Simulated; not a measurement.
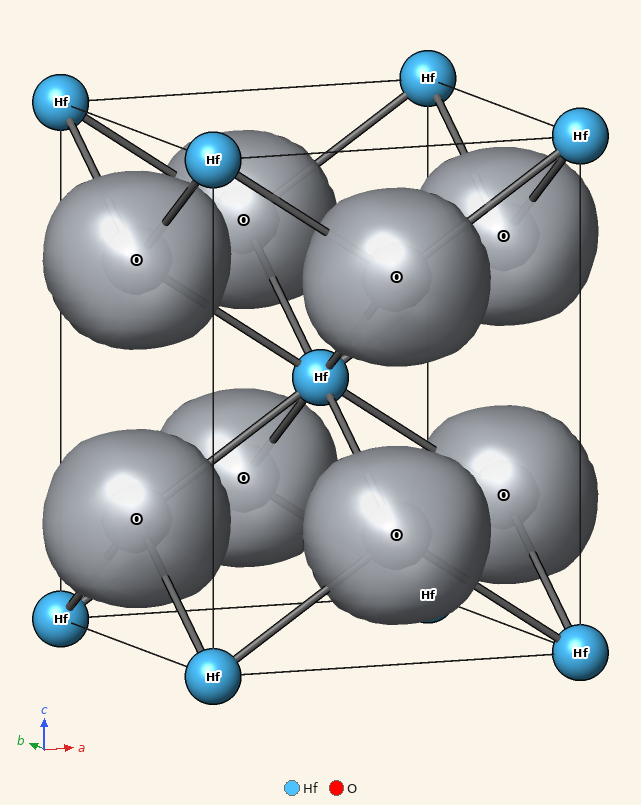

Figure. HfO2. Isosurface of the ELF at 0.65 (grey), seen slightly off an axis. Core shells and regions of very low density are left out. Sticks mark near contacts.

Space group I4/mmm; computed pressure about −23 GPa in this cell.

Computed with DFT PBEsol, scalar-relativistic, plane waves, PAW.

In a PAW calculation such maps are meaningful between the atoms, not at the nuclei.

```
Hf O
1.0
     2.68270   -2.68270    0.00000
     2.68270    2.68270    0.00000
     0.00000    0.00000    4.99090
Hf O
2 4
Direct
  0.00000 0.00000 0.00000
  0.50000 0.50000 0.50000
  0.00000 0.50000 0.25000
  0.50000 0.00000 0.75000
  0.50000 0.00000 0.25000
  0.00000 0.50000 0.75000
```

Identify the bonds, lone pairs and shells in this picture.

Answer. The surface consists of four regions wrapped around O (the valence shell of each), counted in one cell of 6 atoms. Regions shared between cells count once. Profiles from the grid: Hf–O (2.27 Å): the ELF peaks at about 0.85 in the valence shell of O, 0.7 Å from its nucleus, and drops to about 0.15 between the two atoms; no shared electron pair shows on this line.

Does the calculation give a band gap?

Answer. It is gapped, with a Kohn–Sham gap of 2.7 eV at the computed k-points, an upper bound to the gap of this method.

Timing: the PBEsol single point behind this (3 atoms in its input) took 1.5 s (wall time) on one thread of AMD EPYC 9R45 (Zen 5), with a peak memory of 0.4 GiB. Launch command: `dft run input.yaml --threads 1 --pin off --max-ram 2048MiB --backend cpu --events-out ev --progress --plain --runs-dir out`. The host was shared, so the time is rough. The program was a development build.
